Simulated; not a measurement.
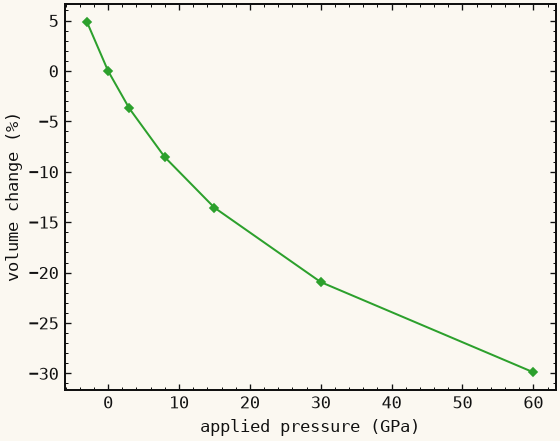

The plot gives the computed volume change against applied pressure for Sb₂Au, space group Fm-3m (No. 225).

Starting cell:
```
Sb Au
1.0
     0.00000    3.44060    3.44060
     3.44060    0.00000    3.44060
     3.44060    3.44060    0.00000
Sb Au
2 1
Direct
  0.25000 0.25000 0.25000
  0.75000 0.75000 0.75000
  0.00000 0.00000 0.00000
```

Method: volume, enthalpy and cell of a crystal along a series of hydrostatic pressures at zero temperature, keeping its symmetry; changes are against the given cell; the k mesh follows the cell and the gap; plane waves with PAW datasets, Γ-centred k mesh; energies extrapolated to zero smearing. Level: PBE, no spin polarisation.

- wave cutoff: 420 eV
- occupations: Gaussian
- k mesh at zero pressure: 10×10×10
- smearing width at zero pressure: 0.1 eV

From this curve and the settings, what does the calculation give for the change of a and enthalpy change at the same points?

The change of a falls from 1.61 % at applied pressure −3 GPa to −11.16 % at 60 GPa. The enthalpy change rises from −0.52 eV/atom at applied pressure −3 GPa to 8.21 eV/atom at 60 GPa.

```
applied pressure (GPa)  change of a (%)  enthalpy change (eV/atom)
                    -3             1.61                      -0.52
                     0             0.00                       0.00
                     3            -1.26                       0.50
                     8            -2.93                       1.29
                    15            -4.74                       2.34
                    30            -7.53                       4.44
                    60           -11.16                       8.21
```

Limits of the calculation: far from the equilibrium volume.

Run times: 7 timed runs behind this (inputs of 3 atoms) took 16 to 28 s of wall time each (median 23 s), on one thread of Arm Neoverse V1 (where recorded). For example: PBE cell relaxation, 28 s. Launch command of the longest: `dft run input.yaml --threads 1 --pin off --max-ram 2560MiB --backend cpu --events-out ev --progress --plain --runs-dir out`. Some hosts were shared, so the times are rough. The program was a development build.
